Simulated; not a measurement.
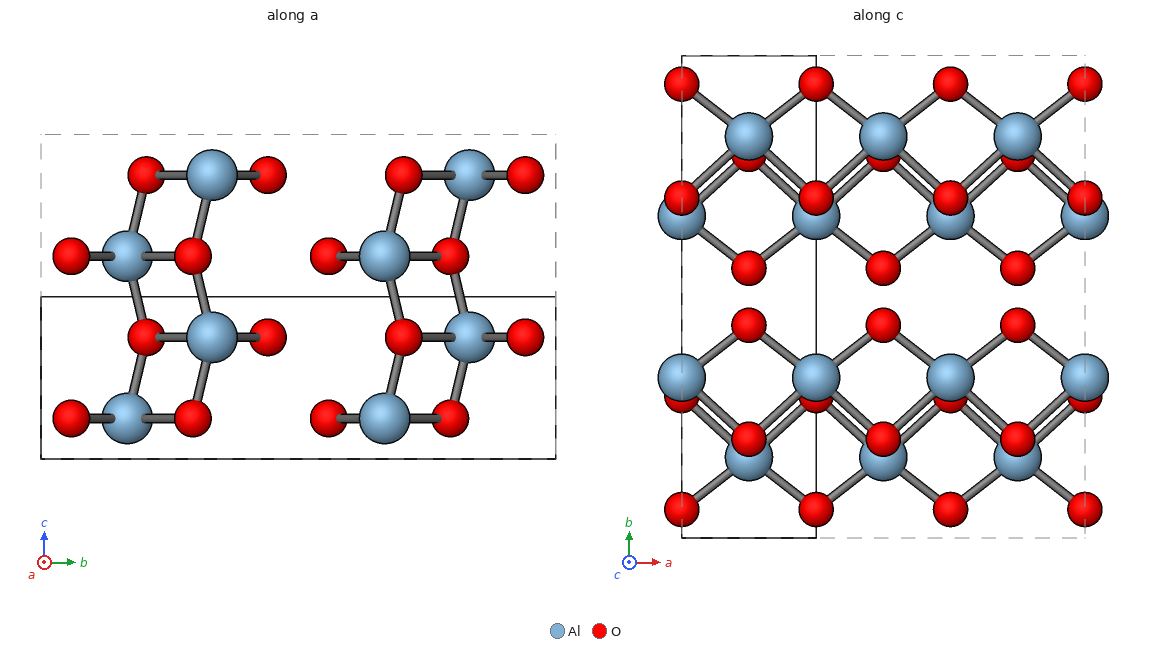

Drawn in the ball-and-stick manner and seen along the a axis and along the c axis. The picture spans 3×1×2 cells, one conventional unit cell being drawn with solid lines.

AlO2, space group Cmcm (No. 63), a = 2.96 Å, b = 10.61 Å, c = 3.34 Å, α = 90.00°, β = 90.00°, γ = 90.00°.

All computed values are from DFT PBE+D3(BJ), scalar-relativistic, plane waves, PAW. Settings: plane waves up to 420 eV, k-points about 0.14 Å⁻¹ apart, Gaussian smearing of 0.15 eV, collinear spins. The state is ferromagnetic, in a cell of 6 atoms.

### What is the band gap, if any?

No gap: in this calculation bands cross the Fermi level.

### Which way would the volume go on relaxing?

The computed pressure is 23.9 GPa (compressed: it would expand). The stress isn't hydrostatic: its largest component is 50.7 GPa in size.

The starting point was a structure listed in the Materials Project. The cell was then strained or its atoms displaced on purpose. It was run through an electronic-structure code as a DFT input.

At this level of theory the cell isn't at rest (compressed, at 24 GPa and forces up to 1.3 eV/Å), so its distances can differ from those at equilibrium, the more so the softer the solid, and its magnetic state may change on relaxation.

Time and hardware: the PBE+D3(BJ) single point behind this (6 atoms in its input) needed 48 s of wall time on 2 threads of Intel Xeon 6975P-C (Granite Rapids), with a peak memory of 1.1 GiB. Launch command: `dft run input.yaml --threads 2 --pin off --max-ram 5120MiB --backend cpu --events-out ev --progress --plain --runs-dir out`. The host was shared with other jobs. The program was a development build.
